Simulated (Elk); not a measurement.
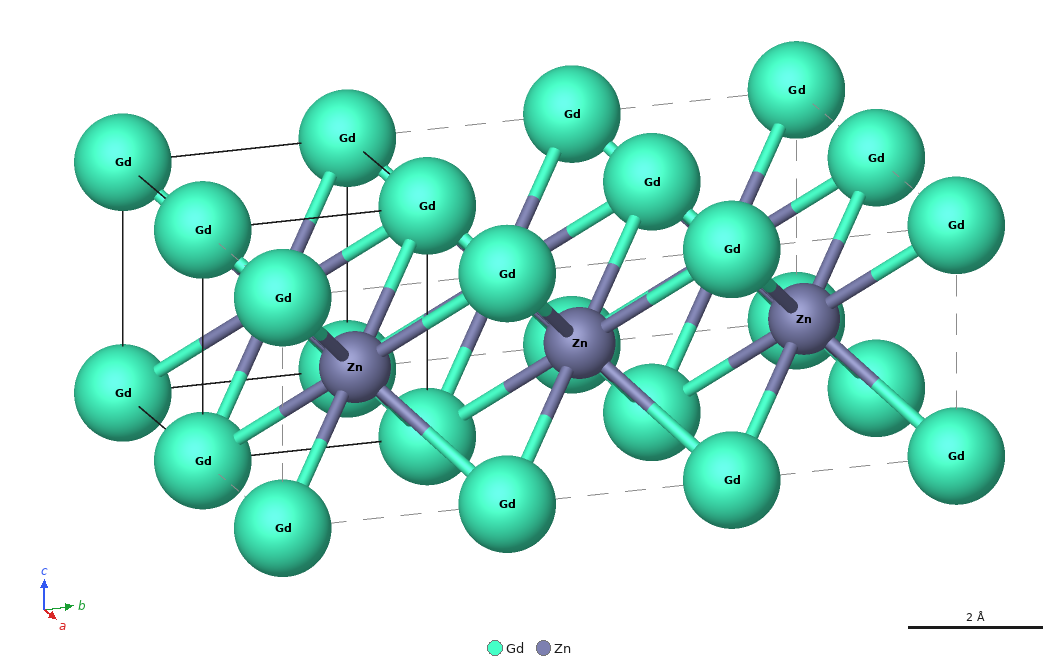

We look at a ball-and-stick model of the crystal from a general direction. One unit cell is drawn solid; the view covers 2×3×1 cells. Cell: a = 3.566 Å, b = 3.566 Å, c = 3.620 Å, α = 90.00°, β = 90.00°, γ = 90.00°.

In words:

- The stoichiometry is GdZn.
- Strictly the space group is P4/mmm (No. 123, within 0.01 Å). It is a distorted form of a primitive cubic structure, space group Pm-3m (No. 221) within 0.25 Å: caesium chloride (CsCl, B2) type.
- Atoms per cell: 2 (1 Gd, 1 Zn).
- The coordination shell of Gd holds eight Zn in a cubic arrangement at about 3.1 Å. Zn is coordinated by eight Gd in a cubic arrangement at about 3.1 Å.
- The bonds build a three-dimensional framework.

It derives from a structure listed in the Materials Project. The cell was then strained or its atoms displaced on purpose. An electronic-structure calculation with Elk was run on it.

Timing: the Elk run behind this (2 atoms in its input) took 3.4 min (wall time) on one thread (processor not recorded).
